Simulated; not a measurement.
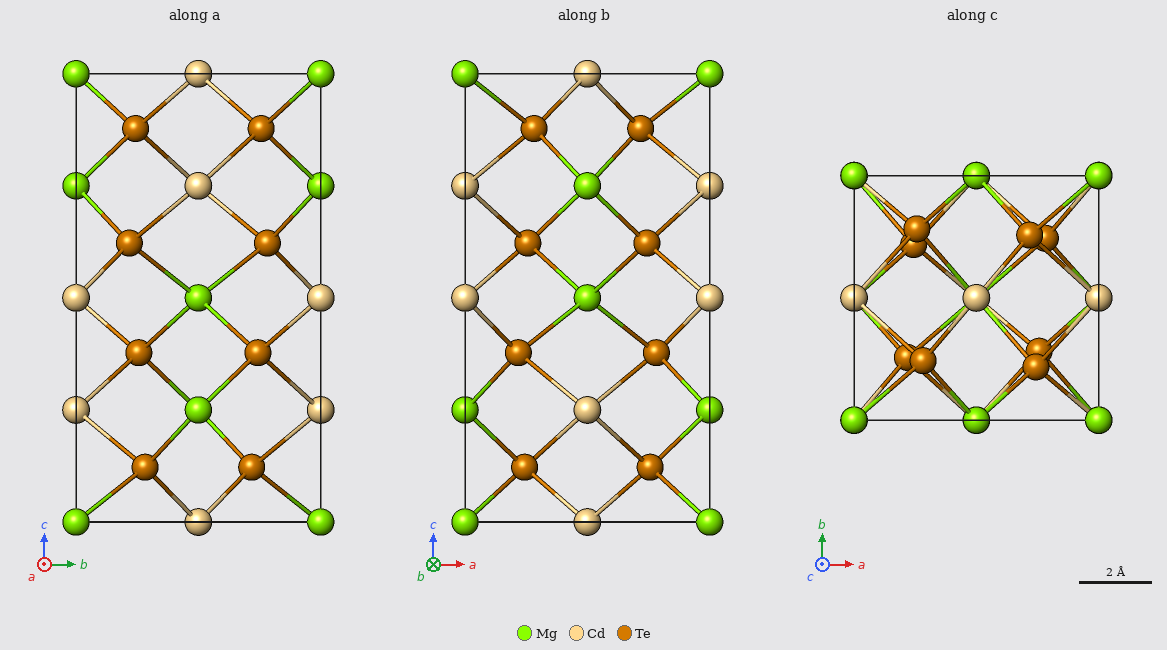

Drawn in the ball-and-stick manner and seen along the a axis, along the b axis and along the c axis. The edges of the conventional unit cell are marked.

The composition is MgCdTe₂.

Q: What are the neighbours of Te?

A: Each Te has two Mg and two Cd in a distorted tetrahedral arrangement (about 2.8 to 3.0 Å to Mg, 2.8 to 3.1 Å to Cd).

Q: Describe the connectivity.

A: The bonds build a three-dimensional framework.

Origin of the cell: a structure listed in the Materials Project. The cell was then strained or its atoms displaced on purpose. The program was used for an electronic-structure calculation on it.

At this level of theory the cell isn't at rest (force components up to 1.1 eV/Å), so its distances can differ from those at equilibrium, the more so the softer the solid.

Run time: the PBE single point behind this (8 atoms in its input) took 1.8 min of wall time on one thread of Arm Neoverse V2, with a peak memory of 0.92 GiB. The host was shared, so the time is rough. The program was a development build.
